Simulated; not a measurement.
## A series of single points on InGa$_{3}$N$_{4}$

System: InGa$_{3}$N$_{4}$ (Cm, 8 atoms in the cell).
Method: DFT r2SCAN, scalar-relativistic, plane waves, PAW, no spin polarisation.

The 8 runs differ only in the geometry, by a shift of atoms along one path in a fixed cell. The shift s is measured from run 5: N7 moves along the Cartesian direction (0.00, −0.60, −0.80). The structure derives from a Materials Project entry.

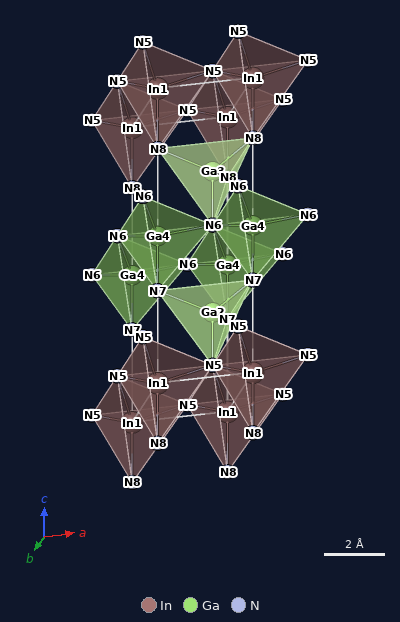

Figure 1. The structure of run 5 (polyhedral view of the cell of the calculation, seen at an oblique angle; polyhedra are completed across the faces of the cell; atoms are numbered from 1 in the order of the input). An atom can appear more than once, as a periodic image.

### Input of run 5
```yaml
crystal:
  lattice:
    - [3.3056061984, 0.0, 0.0]
    - [-1.6528030992, 2.8627389427, 0.0]
    - [0.0, 0.0, 10.825164]
  atoms:
    - { symbol: In, position: [0.0, 0.0, 0.998534] }
    - { symbol: Ga, position: [0.6666666667, 0.3333333333, 0.259491] }
    - { symbol: Ga, position: [0.6666666667, 0.3333333333, 0.738009] }
    - { symbol: Ga, position: [0.0, 0.0, 0.498224] }
    - { symbol: "N", position: [0.6666666667, 0.3333333333, 0.079963] }
    - { symbol: "N", position: [0.6666666667, 0.3333333333, 0.555965] }
    - { symbol: "N", position: [-0.0069631577, -0.0139263154, 0.3114962036] }
    - { symbol: "N", position: [0.0, 0.0, 0.795179] }
basis:
  ecutwfc: 500
kpoints:
  mp_grid: { grid: [12, 12, 4] }
hamiltonian:
  xc: r2scan
scf:
  occupations: { method: gaussian, width: 0.05 }
output:
  forces: true
  stress: true
  eigenvalues: true
```

Command:
```bash
dft run input.yaml --threads 2 --pin off --max-ram 5120MiB --backend cpu --events-out ev --progress --plain --runs-dir out
```

Run 7 differs from it as follows:
```diff
-    - { symbol: "N", position: [-0.0069631577, -0.0139263154, 0.3114962036] }
+    - { symbol: "N", position: [-0.0139158759, -0.0278317517, 0.3065638133] }
```

### Results, with one run withheld

```csv
run,shift s of N7 (Å),"free energy per atom, from the lowest run given (meV)",pressure (GPa),gap on the mesh (eV),force along the path (eV/Å)
1,−0.2667,39.01,−4.19,1.01,3.371
2,−0.2000,16.01,−4.87,1.05,2.161
3,−0.1334,2.77,−5.32,1.00,1.032
4,−0.0334,0.00,−5.56,0.88,−0.580
5,0.0000,3.53,−5.53,0.82,−1.112
6,0.0333,9.27,−5.44,0.77,−1.647
7,0.0666,?,?,?,?
8,0.1000,27.55,−5.08,0.66,−2.747
```

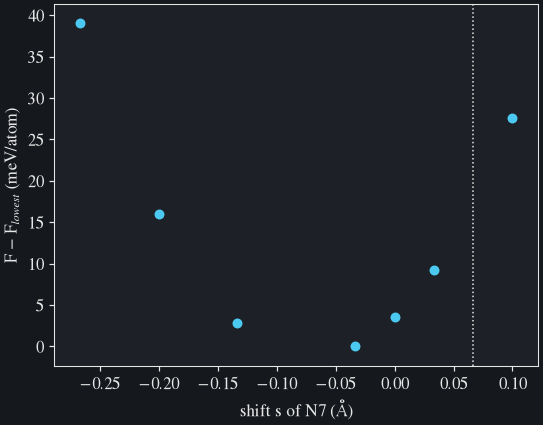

Figure 2. Free energy per atom of the runs given; the dotted line marks run 7.

What should run 7 give?

A cubic polynomial in the coordinate, fitted to the 7 runs given, misses them by at most 0.09 meV per atom. With x = s + 0.0715, it reads F = −1.4189 − 3.0832 x + 1021.8 x² − 116 x³ (meV per atom). At run 7 it gives 17.34 meV per atom, and the run itself gives 17.25. The slope of the fit gives a force −dF/ds of −2.180 eV/Å along the path (summed over the atoms that move), and the printed forces give −2.190 eV/Å. The fit has its minimum at s = −0.0700 Å. The gap on the mesh lies between 0.66 eV (run 8) and 1.05 eV (run 2); run 7 has 0.71 eV. These are gaps of this functional on this mesh, which can miss the band edges; they aren't the measured gap.

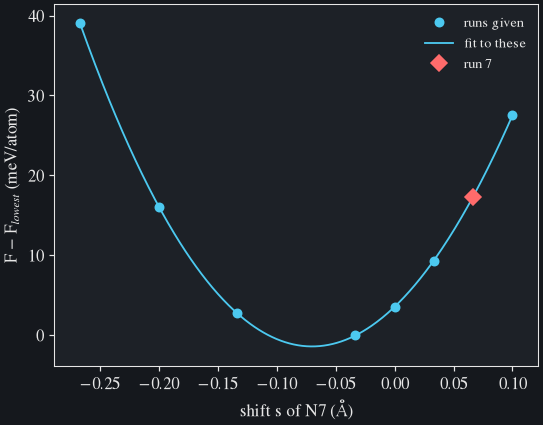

Figure 3. The fit and the withheld run.

### Output, shortened to warnings, some set-up lines, iterations and results (run 7)
```
Basis set: ecut = 500 eV, 2571 PW (Γ), exchange–correlation on 100×100×320 points (64 copies of the dense FFT grid, shifted against one another)
Symmetry: 2 space group operations
k-points: 164 of 576 (time reversal used)
Initial density: superposition of atomic densities (neutral atoms: chi_scale 0, normalization atom), corrected by the library's trained network
[...]
SCF iter   1: F=—  HF=-18525.168548 eV  |F-HF|=—  |Δ(HF+E_count)|=         —  Δρ=1.16e-2  dr2=6.03e-2  dr2_τ=3.15e-1  ethr=1.77e-3  ⟨swp⟩=6.5  Hψ=27847  notcnv=0  defer=21
SCF iter   2: F=—  HF=-18525.271493 eV  |F-HF|=—  |Δ(HF+E_count)|=   1.03e-1  Δρ=5.51e-3  dr2=1.94e-2  dr2_τ=7.04e-4  ethr=8.38e-5  ⟨swp⟩=2.5  Hψ=15361  notcnv=0  defer=487
SCF iter   3: F=—  HF=-18525.270301 eV  |F-HF|=—  |Δ(HF+E_count)|=   1.19e-3  Δρ=3.25e-3  dr2=4.77e-3  dr2_τ=2.09e-4  ethr=2.70e-5  ⟨swp⟩=2.8  Hψ=12998  notcnv=0  defer=323
SCF iter   4: F=—  HF=-18525.270385 eV  |F-HF|=—  |Δ(HF+E_count)|=   8.42e-5  Δρ=3.14e-4  dr2=8.06e-5  dr2_τ=2.32e-5  ethr=6.62e-6  ⟨swp⟩=2.0  Hψ=12526  notcnv=0  defer=323
SCF iter   5: F=—  HF=-18525.270433 eV  |F-HF|=—  |Δ(HF+E_count)|=   4.86e-5  Δρ=1.42e-4  dr2=1.46e-5  dr2_τ=1.93e-6  ethr=1.12e-7  ⟨swp⟩=2.0  Hψ=12593  notcnv=0  defer=323
SCF iter   6: F=—  HF=-18525.270442 eV  |F-HF|=—  |Δ(HF+E_count)|=   8.71e-6  Δρ=6.37e-5  dr2=4.92e-6  dr2_τ=5.17e-7  ethr=2.03e-8  ⟨swp⟩=2.0  Hψ=12428  notcnv=0  defer=323
SCF iter   7: F=—  HF=-18525.270442 eV  |F-HF|=—  |Δ(HF+E_count)|=   3.66e-7  Δρ=1.46e-5  dr2=2.06e-7  dr2_τ=2.06e-8  ethr=6.83e-9  ⟨swp⟩=2.0  Hψ=12270  notcnv=0  defer=323
SCF iter   8: F=-18525.270442 eV  HF=-18525.270442 eV  |F-HF|=1.20e-8  |Δ(HF+E_count)|=   5.25e-8  Δρ=5.61e-6  dr2=3.20e-8  dr2_τ=3.12e-9  ethr=1.39e-10  ⟨swp⟩=9.6  Hψ=29937  …
SCF 1 converged in 8 iterations: F = -18525.270442 eV  dr2 = 3.20e-8
SCF converged after 8 iterations
Free energy (F): -18525.270442 eV
Harris-Foulkes:  -18525.270442 eV  (|F-HF|=1.20e-8)
Internal energy: -18525.270442 eV  (E = F + TS)
E sigma→0 (E₀):  -18525.270442 eV
Fermi energy:    9.807112 eV
--- Per-component energies (eV) ---
  E_band       = -90.080880
  E_kinetic    = 1109.185968
  E_local      = -7334.388482  (includes V_loc(G=0)·N_el)
  E_nonlocal   = 1844.669775
  E_hartree    = 3284.241865
  E_xc         = -622.115918
  E_vxc        = -616.799976  (∫ρ·V_xc dr)
  E_paw        = -10729.494776  (= ΣΔE_a)
  E_vpaw       = -1696.678098  (= ΣTr[D̂ρ^β])
  E_aug_tail   = -0.000064  (compensation charges beyond the density's cutoff)
  E_vtau       = 35.442156  (kinetic-family band-sum trace: ∫τ·v_τ [+ j·A + Jᵃ·Aᵃ] dr)
  E_ewald      = -6076.256889
  E_core_change = -1.111922  (= ΣΔE_core)
  E_smearing   = -0.000000  (= −TS)
  E_closure    = 0.000000  (closes the sum)
  Σ components = -18525.270442   (vs F -18525.270442, Δ=0.00e0)
--- Forces (eV/Å), atoms counted from 1 ---
  atom   1  In     0.00000000    -0.00630621     0.32518480
  atom   2  Ga    -0.00000000    -0.99500193    -0.81967219
  atom   3  Ga    -0.00000000    -0.00781907     0.16318273
  atom   4  Ga     0.00000000    -0.11790887    -0.62135158
  atom   5  N      0.00000000    -0.03596857    -0.40486648
  atom   6  N     -0.00000000    -0.02449567    -0.26841446
  atom   7  N      0.00000000     1.18770368     1.84594814
  atom   8  N      0.00000000    -0.00020136    -0.21999697
  max |Σ_I F_I| component: 1.40e-5 eV/Å
--- Stress (GPa, compression-positive) ---
       -5.844043       0.000000      -0.000000
        0.000000      -3.656943       0.427571
       -0.000000       0.427570      -6.359872
  P = ⅓ Tr σ = -5.2870 GPa (-52.870 kbar)
```

Time and hardware: 8 timed runs behind this (r2SCAN single point; inputs of 8 atoms) needed 26 to 28 s of wall time each (median 28 s), on 2 threads of AMD EPYC 9R45 (Zen 5). The hosts were shared, and the program was a development build.
